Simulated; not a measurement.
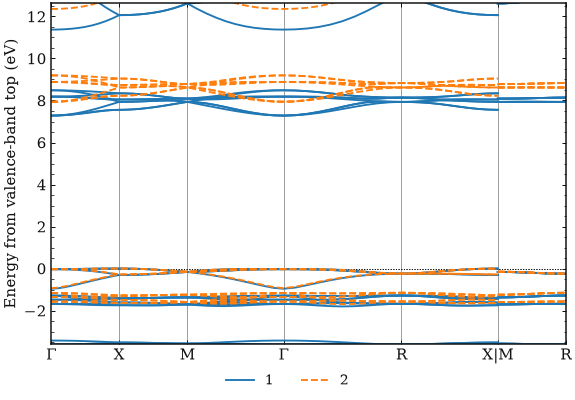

Band structures of N, space group Pa-3 (No. 205), 8 atoms in the cell (cubic a = 5.561 Å), by two methods on the same cell. Each is counted from its own valence-band top.

Which curve is which? The methods: PBE, r2SCAN.

1 is PBE; 2 is r2SCAN. PBE gives a gap of 7.28 eV along the path and r2SCAN gives a gap of 7.94 eV along the path.

Settings. PBE: built-in PAW, no spin polarisation, no spin-orbit coupling, 5×5×5 k mesh, 420 eV cutoff, Fermi-Dirac smearing of 0.05 eV. r2SCAN: built-in PAW, no spin polarisation, no spin-orbit coupling, 5×5×5 k mesh, 500 eV cutoff, Fermi-Dirac smearing of 0.05 eV.

LDA, GGA and most meta-GGA functionals understate gaps. r2SCAN: the PAW data sets were made with another functional.

Time and hardware: of two timed runs behind this, the shorter needed 3.2 s of wall time and the longer 7.7 s, on 4 threads of Arm Neoverse V1 or Intel Xeon Platinum 8259CL (Skylake/Cascade Lake). Shared hosts; development build.
